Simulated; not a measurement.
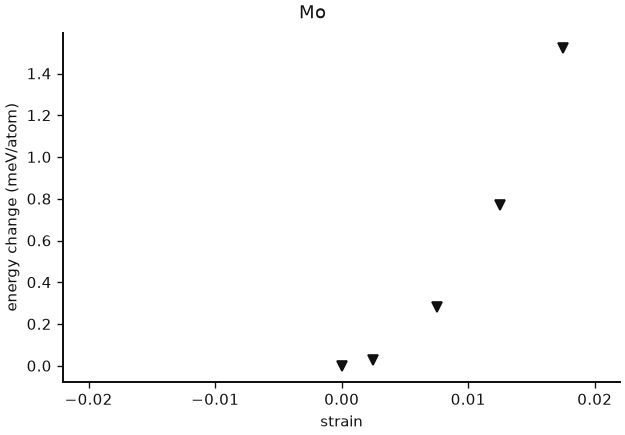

The plot gives the computed energy change against strain for Mo, space group Im-3m (No. 229).

Structure:
```yaml
crystal:
  lattice:
    - [-1.58022, 1.58022, 1.58022]
    - [1.58022, -1.58022, 1.58022]
    - [1.58022, 1.58022, -1.58022]
  atoms:
    - { symbol: Mo, position: [0.00000, 0.00000, 0.00000] }
```

Method: homogeneous strain of a crystal along one Voigt pattern with engineering shear, fractional coordinates fixed, by plane-wave density functional theory with PAW datasets, free energies less that of the undisturbed cell; scalar-relativistic. Level: PBE, no spin polarisation.

wave cutoff 420 eV; k mesh 26×26×26; occupations Gaussian; smearing width 0.15 eV; k shift (0, 0, 0) (mesh steps); start relaxed; strain pattern (0, 0, 0, 0, 1, 0) (xx yy zz yz xz xy with engineering shear).

The points at strain −0.015, −0.005, 0.01 and 0.02 follow from computed ones by symmetry.

The points at strain −0.0200, −0.0150, −0.0100, −0.0050, 0.0050, 0.0100, 0.0150 and 0.0200 are left out of the plot. What values does the calculation give there?

```
 strain  energy change (meV/atom)
-0.0200                      1.98
-0.0150                      1.12
-0.0100                      0.50
-0.0050                      0.12
 0.0050                      0.12
 0.0100                      0.50
 0.0150                      1.12
 0.0200                      1.98
```

Time and hardware: 9 of the runs behind this (PBE single point) needed 2.2 to 12 s of wall time each (median 11 s), on one thread of Intel Xeon 6975P-C (Granite Rapids). Launch command: `dft run input.yaml --threads 1 --pin off --max-ram 2560MiB --backend cpu --events-out ev --progress --plain --runs-dir out`. The hosts were shared, so the times are rough. The program was a development build.
